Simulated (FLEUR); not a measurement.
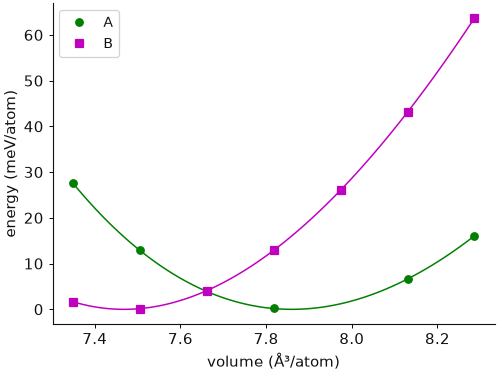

The figure compares two calculations of the energy against volume, each curve from its own zero. The first is for CrB₂, space group P6/mmm (No. 191).

The cell holds 3 atoms.

Calculation (FLEUR MaX-R8.1 (later development tree)): all-electron LAPW DFT, collinear spins; energies at scaled volumes of the given cell, shape and fractions fixed, counted from the fit's minimum, third-order Birch-Murnaghan fit. Level: r2SCAN, collinear spin.

k mesh 10×10×9; occupations Fermi–Dirac; smearing width 0.05 eV; potentials all electron; program settings basis FLAPW, kmax 4.93 1/bohr.

In the second, the level changes from r2SCAN to PBEsol.

Which of A and B is the second calculation, and what did the change do?

B. The equilibrium volume falls from 7.86 to 7.47 Å³/atom (−5.0 %) and the bulk modulus rises from 241 to 274 GPa (+14 %).

For both, limits of the calculation: the atomic fractions, and in a volume scan the shape, are frozen while scaling, which makes layered, chain and framework solids too stiff.

V0 and the bulk modulus come from third-order Birch–Murnaghan fits.
